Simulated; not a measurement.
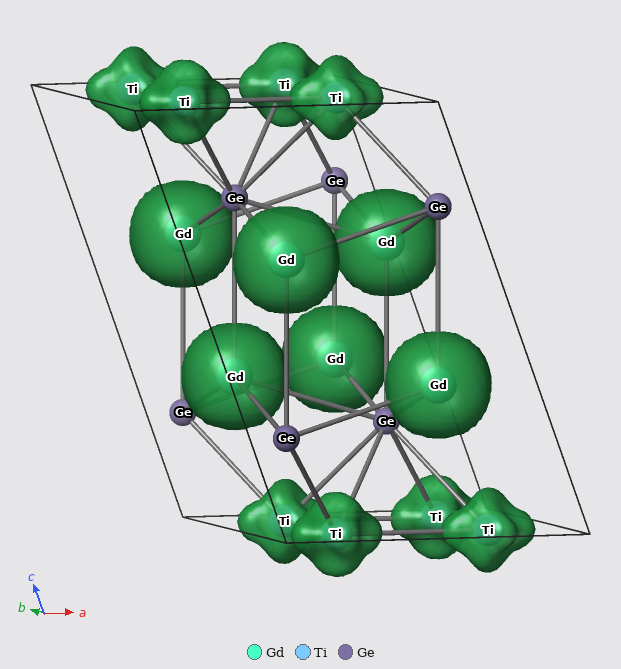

Figure 1: GdTiGe. Isosurfaces of the magnetisation density (up minus down) at +0.15 (green) and −0.15 e/Å³ (red), seen at an oblique angle. Sticks mark near contacts.

Space group I4/mmm; spin-polarised.

Theory: DFT PBEsol, scalar-relativistic, plane waves, PAW.

Core electrons are frozen (PAW), and the valence fields are smoothed inside the atomic spheres.

```
Gd Ti Ge
1.0
     4.00366   -4.00366    0.00000
    -4.00366   -4.00366    0.00000
    -2.00183    2.00183   -7.73962
Gd Ti Ge
4 4 4
Direct
  0.17564 0.50000 0.35129
  0.67564 0.00000 0.35129
  0.32436 0.00000 0.64871
  0.82436 0.50000 0.64871
  0.25000 0.25000 0.00000
  0.75000 0.75000 0.00000
  0.75000 0.25000 0.00000
  0.25000 0.75000 0.00000
  0.88022 0.00000 0.76044
  0.38022 0.50000 0.76044
  0.11978 0.00000 0.23956
  0.61978 0.50000 0.23956
```

**Describe the spin distribution.**

The largest spin moments sit on Gd: +7.2 μB (×4) in one cell of 12 atoms, with smaller moments on other sites: Ti (up to +0.63 μB): parallel moments (a ferromagnetic arrangement) in this solution. The cell of the calculation (12 atoms) carries 34.3 μB of net spin moment. Only one sign reaches the isovalue.

Timing: the PBEsol single point behind this (12 atoms in its input) took 44 s (wall time) on 8 threads of Arm Neoverse N1, with a peak memory of 2.1 GiB. Launch command: `dft run input.yaml --threads 8 --pin off --max-ram 14336MiB --backend cpu --events-out ev --progress --plain --runs-dir out`. The host was shared, so the time is rough. The program was a development build.
